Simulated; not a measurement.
# A series of single points on ZnPt

System: ZnPt (P4/mmm, 2 atoms in the cell).
Method: DFT LDA, scalar-relativistic, plane waves, PAW, no spin polarisation.

The 5 runs differ only in the geometry, by a strain of the cell at fixed fractional positions. Against run 3, the strain is εxx = 0.64 η, εyy = 0.64 η and εzz = η. The structure derives from an entry of the Crystallography Open Database.

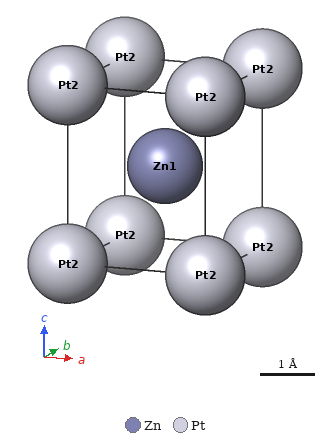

Figure 1. The structure of run 3 (spheres-only view of the cell of the calculation, seen slightly off an axis; atoms are numbered from 1 in the order of the input).

**Input of run 3**
```yaml
crystal:
  lattice:
    - [2.8032085273, 0.0, 0.0]
    - [0.0, 2.8032085273, 0.0]
    - [0.0, 0.0, 3.4297228157]
  atoms:
    - { symbol: Zn, position: [0.5, 0.5, 0.5] }
    - { symbol: Pt, position: [0.0, 0.0, 0.0] }
basis:
  ecutwfc: 420
kpoints:
  mp_grid: { grid: [16, 16, 12] }
hamiltonian:
  xc: lda
scf:
  occupations: { method: fermi_dirac, width: 0.15 }
output:
  eigenvalues: true
phonons:
  method: dfpt
  eigenvectors: true
```

Command:
```bash
dft run input.yaml --threads 1 --pin off --max-ram 3072MiB --backend cpu --events-out ev --progress --plain --runs-dir out
```

Lattice vectors (Å) and fractional positions of run 3:
```
   2.803209    0.000000    0.000000
   0.000000    2.803209    0.000000
   0.000000    0.000000    3.429723
Zn  0.500000  0.500000  0.500000
Pt  0.000000  0.000000  0.000000
```

Run 2 differs from it as follows:
```diff
-    - [2.8032085273, 0.0, 0.0]
-    - [0.0, 2.8032085273, 0.0]
-    - [0.0, 0.0, 3.4297228157]
+    - [2.7943580845, 0.0, 0.0]
+    - [0.0, 2.7943580845, 0.0]
+    - [0.0, 0.0, 3.412653104]
```

**Results, with one run withheld**

```tsv
run	strain parameter η (%)	free energy per atom, from the lowest run given (meV)
1	−0.7302	6.25
2	−0.4965	?
3	0.0000	0.75
4	0.3911	0.00
5	1.2662	3.58
```

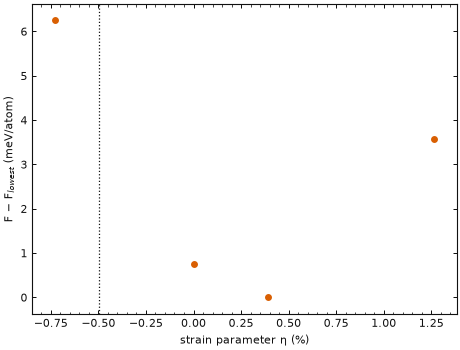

Figure 2. Free energy per atom of the runs given; the dotted line marks run 2.

Fit the runs given and predict run 2.

A quadratic polynomial in the coordinate, fitted to the 4 runs given, misses them by at most 0.02 meV per atom. With x = η − 0.2318, it reads F = 0.12222 − 1.6849 x + 4.8642 x² (meV per atom). At run 2 it gives 3.93 meV per atom, and the run itself gives 3.89. The fit has its minimum at η = 0.4050 %.

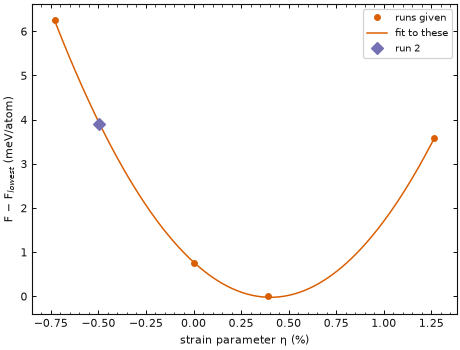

Figure 3. The fit and the withheld run.

**Output, shortened to warnings, some set-up lines, iterations and results (run 2)**
```
Basis set: ecut = 420 eV, 535 PW (Γ), exchange–correlation on 40×40×48 points (8 copies of the dense FFT grid, shifted against one another)
Symmetry: 16 space group operations
k-points: 567 of 3072 (irreducible under 8 space group operations)
Initial density: superposition of atomic densities (neutral atoms: chi_scale 0, normalization atom), corrected by the library's trained network
[...]
SCF iter   1: F=—  HF=-15492.420288 eV  |F-HF|=—  |Δ(HF+E_count)|=         —  Δρ=9.24e-3  dr2=2.10e-2  ethr=1.77e-3  ⟨swp⟩=4.9  Hψ=45795  notcnv=0
SCF iter   2: F=—  HF=-15492.417635 eV  |F-HF|=—  |Δ(HF+E_count)|=   2.65e-3  Δρ=5.25e-3  dr2=1.01e-2  ethr=7.00e-5  ⟨swp⟩=1.5  Hψ=17900  notcnv=0
SCF iter   3: F=—  HF=-15492.415596 eV  |F-HF|=—  |Δ(HF+E_count)|=   2.04e-3  Δρ=2.91e-3  dr2=1.35e-3  ethr=3.36e-5  ⟨swp⟩=2.1  Hψ=15776  notcnv=0
SCF iter   4: F=—  HF=-15492.414928 eV  |F-HF|=—  |Δ(HF+E_count)|=   6.68e-4  Δρ=3.09e-4  dr2=1.11e-5  ethr=4.49e-6  ⟨swp⟩=2.0  Hψ=16653  notcnv=0
SCF iter   5: F=—  HF=-15492.414929 eV  |F-HF|=—  |Δ(HF+E_count)|=   4.04e-7  Δρ=4.41e-5  dr2=3.00e-7  ethr=3.69e-8  ⟨swp⟩=2.5  Hψ=21179  notcnv=0
SCF iter   6: F=—  HF=-15492.414928 eV  |F-HF|=—  |Δ(HF+E_count)|=   5.17e-7  Δρ=5.51e-6  dr2=2.74e-9  ethr=9.99e-10  ⟨swp⟩=2.4  Hψ=17837  notcnv=0
SCF iter   7: F=—  HF=-15492.414928 eV  |F-HF|=—  |Δ(HF+E_count)|=   1.55e-9  Δρ=8.24e-7  dr2=1.12e-10  ethr=9.14e-12  ⟨swp⟩=2.1  Hψ=18833  notcnv=0
SCF iter   8: F=-15492.414928 eV  HF=-15492.414928 eV  |F-HF|=0.00e0  |Δ(HF+E_count)|=  1.09e-11  Δρ=1.94e-7  dr2=2.72e-12  ethr=1.00e-12  ⟨swp⟩=5.0  Hψ=46321  notcnv=0
SCF 1 converged in 8 iterations: F = -15492.414928 eV  dr2 = 2.72e-12
DFPT response loops at Γ: preconditioner auto → Kerker (q_TF=auto, 2.783 Å⁻¹) (partly filled bands, converged f_vac=0.000); β = 1.00, the filter's whole step (`scf.mixing.beta` (0.50) is not read by the response loops under this deck's `scf.mixing.preconditioner`; to damp them name `kerker` or …
SCF converged after 8 iterations
Free energy (F): -15492.414928 eV
Harris-Foulkes:  -15492.414928 eV  (|F-HF|=0.00e0)
Internal energy: -15492.384122 eV  (E = F + TS)
E sigma→0 (E₀):  -15492.399525 eV
Entropy (-TS):   -0.030806 eV (-15.403 meV/atom)
Fermi energy:    19.448801 eV
--- Per-component energies (eV) ---
  E_band       = -50.699864
  E_kinetic    = 775.072144
  E_local      = -2859.492581  (includes V_loc(G=0)·N_el)
  E_nonlocal   = 822.188587
  E_hartree    = 1131.195597
  E_xc         = -398.894230
  E_vxc        = -360.089784  (∫ρ·V_xc dr)
  E_paw        = -10932.659823  (= ΣΔE_a)
  E_vpaw       = -690.769314  (= ΣTr[D̂ρ^β])
  E_aug_tail   = -0.000188  (compensation charges beyond the density's cutoff)
  E_ewald      = -4031.814639
  E_core_change = 2.021011  (= ΣΔE_core)
  E_smearing   = -0.030806  (= −TS)
  E_closure    = 0.000000  (closes the sum)
  Σ components = -15492.414928   (vs F -15492.414928, Δ=0.00e0)
--- Phonons (Γ-DFPT): 4 representative perturbations + reference, on 567 of 3072 k-points (Σ response iterations 12) ---
  k mesh reduced under 8 symmetry operations, with k and −k counted as one. Each operation leaves every solved displacement unchanged or reverses it
  ASR residual: 8.131e-4 → 0.000e0 eV/Å²; symmetrization residual: 1.312e-5 eV/Å²
  ASR residual per site (eV/Å²): 5.27e-5 8.13e-4
  Γ frequencies (cm⁻¹): 0.00 0.00 0.00 172.67 172.67 223.27
  non-analytic LO–TO correction: not included (Born effective charges unavailable; polar crystals: no LO–TO splitting at Γ)
```

Notes: Results are sensitive to the k-point mesh. Spin–orbit coupling is left out, which matters for Pt.

Cost: 5 timed runs behind this (LDA phonon) took 1.7 to 1.8 min of wall time each (median 1.7 min), on one thread of Arm Neoverse V1. The hosts were shared, and the program was a development build.
